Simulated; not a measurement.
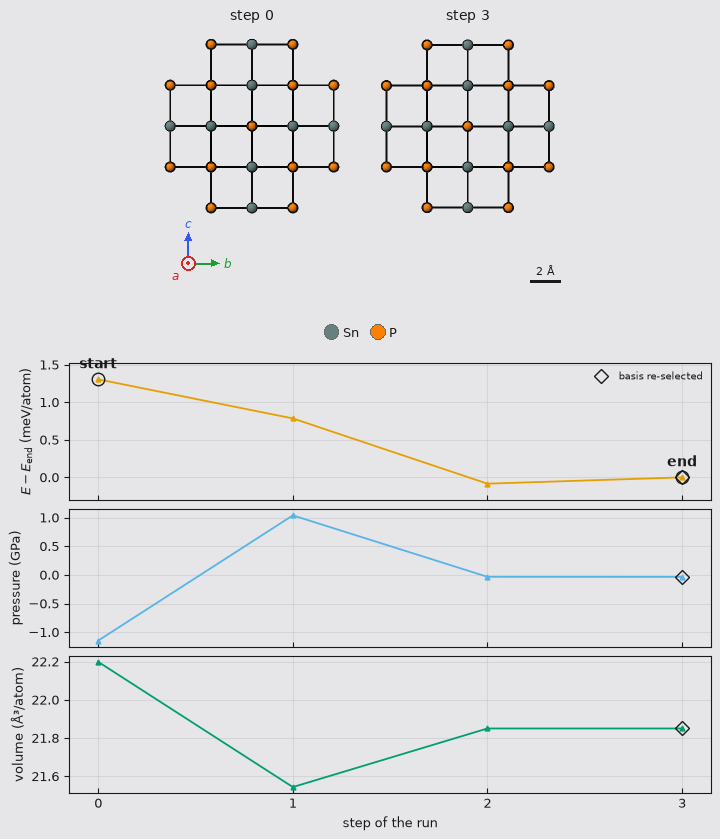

First and last geometry of a relaxation of a crystal of SnP (a generated structure, set up in Fm-3m), with the history of the run. The picture is a ball-and-stick view of the conventional cell (4 times the calculation's cell), seen along the a axis. Lengths and directions refer to the drawn axes.

Case: As → P on all its sites, cell and atoms relaxed.

The calculation used DFT PBE, scalar-relativistic, plane waves, PAW.

Input
```yaml
crystal:
  lattice:
    - [0.0, 2.8104523712, 2.8104523712]
    - [2.8104523712, 0.0, 2.8104523712]
    - [2.8104523712, 2.8104523712, 0.0]
  atoms:
    - { symbol: Sn, position: [0.0, 0.0, 0.0] }
    - { symbol: P, position: [0.5, 0.5, 0.5] }
basis:
  ecutwfc: 420
kpoints:
  mp_grid: { grid: [14, 14, 14] }
hamiltonian:
  xc: pbe
scf:
  occupations: { method: gaussian, width: 0.1 }
output:
  forces: true
  stress: true
  eigenvalues: true
relax:
  adjacent_minimum: "off"
  f_tol: 0.01
  max_steps: 60
  cell: { stress_tol: 0.1 }
```

### Did the run converge, and what did it change?

It converged. After 2 accepted moves (3 points after the start) the energy has fallen by 1.3 meV per atom. All forces vanish by symmetry, so only the cell relaxes. The pressure goes from −1.15 to −0.03 GPa. At 1 point the geometry stayed and the basis and grid were re-selected for the new cell (energy shift of 0.1 meV per atom at most each time). The atoms keep their places relative to the cell (all moves are under 0.005 Å). The volume changes by −1.6 %, with a = b = c 5.621 → 5.591 Å (−0.5 %). Near-neighbour distances that change, for instance: Sn1–P2 2.810 → 2.796 Å. The space group stays Fm-3m (No. 225). The run took about 10 core-seconds on a shared host.
